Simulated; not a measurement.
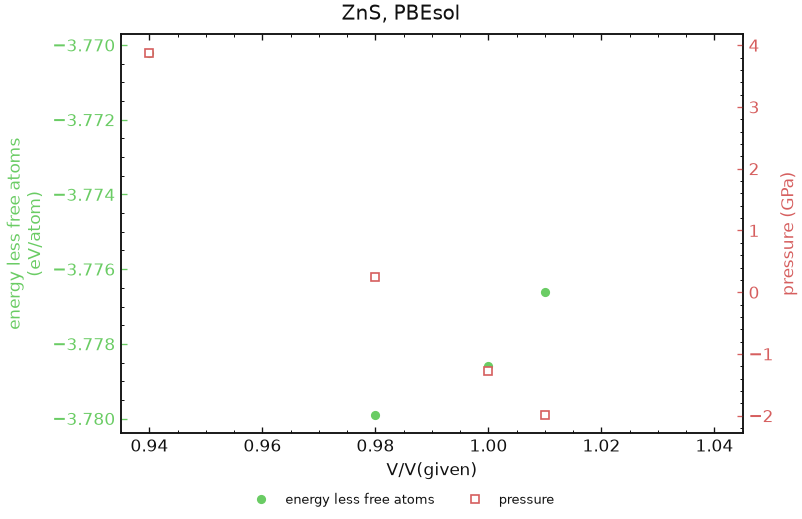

The figure shows the energy less free atoms and pressure against V/V(given) for ZnS, space group P6_3mc (No. 186).

Structure:
```yaml
crystal:
  lattice:
    - [3.81100, 0.00000, 0.00000]
    - [-1.90550, 3.30042, 0.00000]
    - [0.00000, 0.00000, 6.23400]
  atoms:
    - { symbol: Zn, position: [0.33333, 0.66667, 0.00000] }
    - { symbol: Zn, position: [0.66667, 0.33333, 0.50000] }
    - { symbol: S, position: [0.33333, 0.66667, 0.38500] }
    - { symbol: S, position: [0.66667, 0.33333, 0.88500] }
```

Computed with an electronic-structure code: periodic Kohn-Sham DFT of a crystal at fixed atoms, scaled to the stated factor times the given cell; pressure positive in compression, energy less spherical unpolarised free atoms. Level: PBEsol.

- method: all-electron LAPW
- relativity: scalar
- k mesh: 8×8×5
- occupations: Fermi–Dirac
- smearing width: 0.03 eV
- basis error target: 1 (meV/atom)
- nucleus: Gaussian

V(given) is 19.60 Å³/atom.

The point at V/V(given) 1.04 is left out of the plot. What does the calculation give there?

```tsv
V/V(given)	energy less free atoms (eV/atom)	pressure (GPa)
1.04	-3.7657	-3.883
```

Limits of the calculation: the atomic fractions, and in a volume scan the shape, are frozen while scaling, which makes layered, chain and framework solids too stiff.

Timing: 5 timed runs behind this (inputs of 4 atoms) took 15 to 66 s of wall time each (median 15 s), on one thread of AMD EPYC 9R45 (Zen 5) or Intel Xeon Platinum 8259CL (Skylake/Cascade Lake). Launch command of the longest: `dft run input.yaml --threads 1 --pin off --max-ram 4096MiB --backend cpu --events-out ev --progress --plain --runs-dir out`. The hosts were shared, and the program was a development build.
